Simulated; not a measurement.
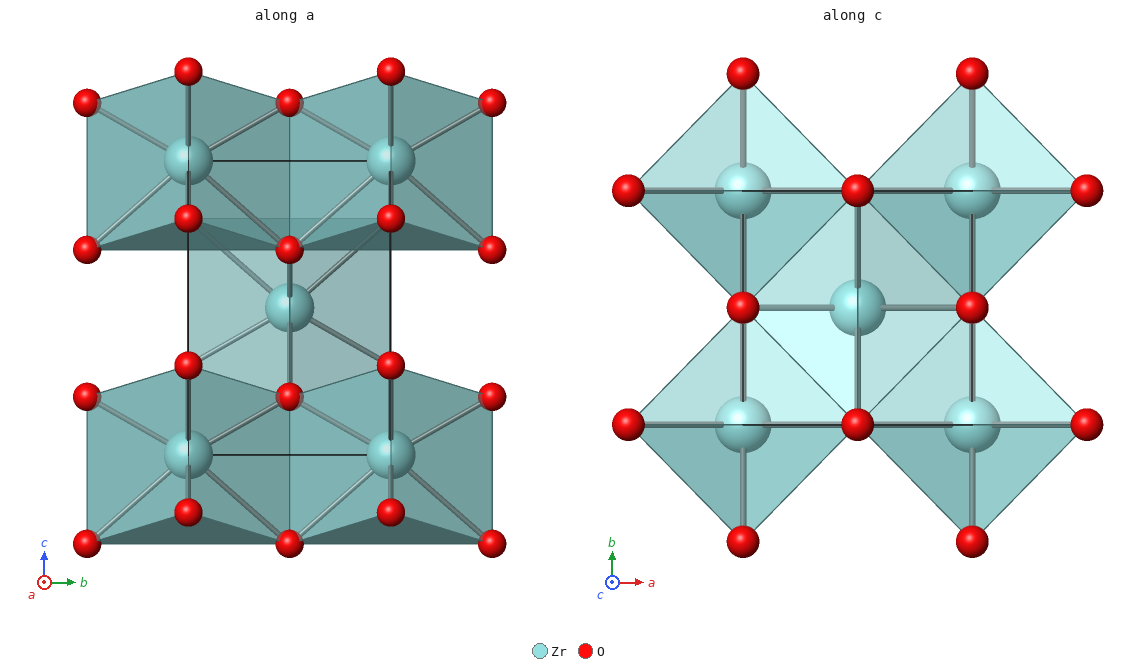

View along the a axis and along the c axis, drawn as a polyhedral model. One simulation cell is framed, with atoms on its boundary repeated. Some neighbours outside the box are added.

Input file:
```yaml
crystal:
  lattice:
    - [3.5294236168, 0.0, 0.0]
    - [0.0, 3.6014526702, 0.0]
    - [0.0, 0.0, 5.2281148382]
  atoms:
    - { symbol: Zr, position: [0.0, 0.0, 0.0] }
    - { symbol: Zr, position: [0.5, 0.5, 0.5] }
    - { symbol: O, position: [0.0, 0.5, 0.1967750457] }
    - { symbol: O, position: [0.0, 0.5, 0.6967750457] }
    - { symbol: O, position: [0.5, 0.0, 0.3032249543] }
    - { symbol: O, position: [0.5, 0.0, 0.8032249543] }
basis:
  ecutwfc: 500
kpoints:
  mp_grid: { grid: [6, 6, 6] }
hamiltonian:
  xc: r2scan
scf:
  occupations: { method: gaussian, width: 0.05 }
output:
  forces: true
  stress: true
  eigenvalues: true
```
Run as:
```sh
dft run input.yaml --threads 1 --pin off --max-ram 2560MiB --backend cpu --events-out ev --progress --plain --runs-dir out
```

Run with DFT r2SCAN, scalar-relativistic, plane waves, PAW and these settings: a kinetic-energy cutoff of 500 eV, k-point mesh 6×6×6, Gaussian smearing of 0.05 eV, no spin polarisation.

Question: Is the electronic structure metallic or gapped?

Answer: An insulator at this level, with a gap of 4.69 eV on the k-mesh (the true edges may lie between mesh points, so the gap can be somewhat smaller).

Question: What is the pressure at this volume?

Answer: The computed pressure is 5.5 GPa (compressed: it would expand). The stress isn't hydrostatic: its largest component is 9.7 GPa in size.

Origin of the cell: a structure as deposited in the Crystallography Open Database. The cell was then strained or its atoms displaced on purpose. The program was used for an electronic-structure calculation on it.

At this level of theory the run's own cell isn't at rest (compressed, at 6 GPa), so its distances can differ from those at equilibrium, the more so the softer the solid.

The r2SCAN single point behind this (6 atoms in its input) needed 40 s of wall time on one thread of Intel Xeon at 2.5 GHz (Skylake/Cascade Lake), with a peak memory of 0.56 GiB. The host was shared, and the program was a development build.
